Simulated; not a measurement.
```
CELL_PARAMETERS angstrom
3.19011 0.00000 0.00000
0.00000 3.19011 0.00000
0.00000 0.00000 3.06251
ATOMIC_POSITIONS crystal
Zn 0.50000 0.50000 0.50000
Au 0.00000 0.00000 0.00000
```

Space group P4/mmm; computed pressure about 5 GPa in this cell; computed without spin polarisation.

Method: DFT PBE, scalar-relativistic, plane waves, PAW.

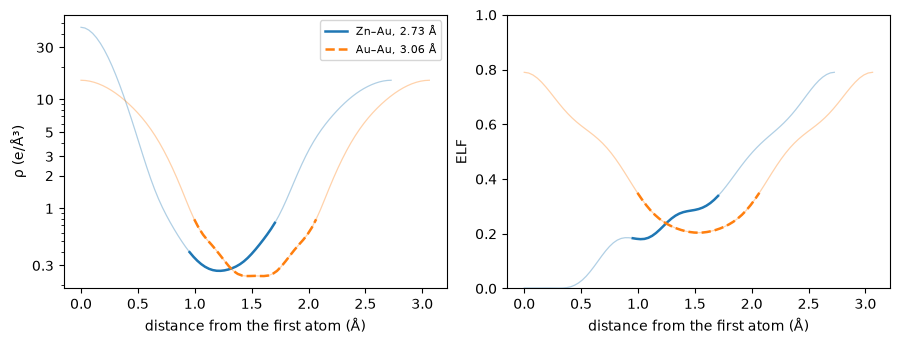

ZnAu. Valence charge density (pseudo) and ELF along straight lines between neighbouring atoms. Thin, pale parts lie inside the atomic spheres.

The density is the valence pseudo-density of a PAW calculation; it isn't the true density close to the nuclei.

What can be read from the curves?

Answer. Zn–Au (2.73 Å): ρ at the midpoint is about 0.29 e/Å³; the ELF is about 0.25 at the midpoint (no localised pair shows between them).
Au–Au (3.06 Å): the density is about 0.24 e/Å³ at the midpoint; the ELF is about 0.20 at the midpoint (no shared electron pair shows on this line).

A run of the PBE single point behind this (2 atoms in its input) took 18 s (wall time) on one thread of Arm Neoverse V1, with a peak memory of 0.46 GiB. The host was shared with other jobs. The program was a development build.
